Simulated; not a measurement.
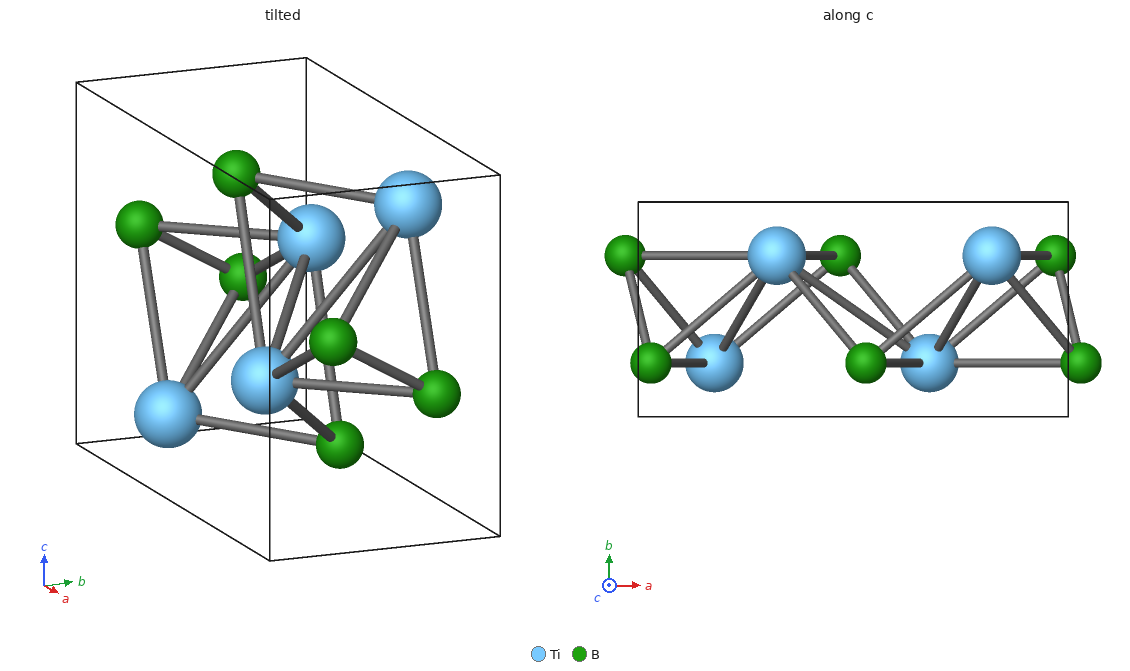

A ball-and-stick rendering, viewed slightly off an axis and along the c axis. Lines trace the edges of the conventional unit cell. Cell: a = 6.11 Å, b = 3.05 Å, c = 4.57 Å, α = 90.00°, β = 90.00°, γ = 90.00°.

It goes back to a structure as deposited in the Crystallography Open Database. Earlier steps of the study, as a rule a relaxation of our own, may have changed the cell and positions, so they can lie some per cent off the listed ones. It was run through an electronic-structure code as a DFT input.

### Characterise what is shown.

It has the composition TiB. It belongs to space group Pnma (No. 62) and has a primitive orthorhombic lattice. It has 8 atoms to the cell (4 Ti, 4 B). The coordination, counted out to bonding distance, is Ti 13 and B 9. Not all metal-metal contacts are counted.

Run with DFT PBE, scalar-relativistic, plane waves, PAW and these settings: E_cut = 420 eV, Brillouin-zone sampling on a 6×12×8 mesh, Gaussian smearing of 0.1 eV, no spin polarisation.

### Classify it as metallic or gapped, with the value.

A metal: bands cross the Fermi level.

### List the Bader charges.

Ti +1.25 e; B -1.25 e.

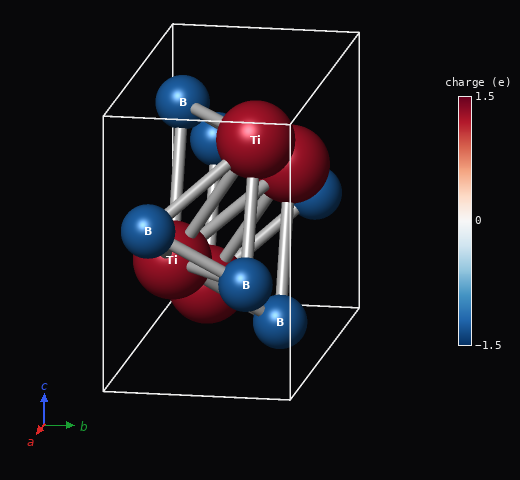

The atoms coloured by those charges. The run's cell of 8 atoms is drawn.

### Does the calculation find this structure at rest?

Yes. All forces vanish to within 0.01 eV/Å. The pressure is 0.0 GPa, close to zero.

Run time: the PBE single point behind this (8 atoms in its input) needed 8.9 min of wall time on one thread of Intel Xeon at 2.5 GHz (Skylake/Cascade Lake), with a peak memory of 0.87 GiB. Launch command: `dft run input.yaml --threads 1 --pin off --max-ram 2560MiB --backend cpu --events-out ev --progress --plain --runs-dir out`. The host was shared, so the time is rough. The program was a development build.
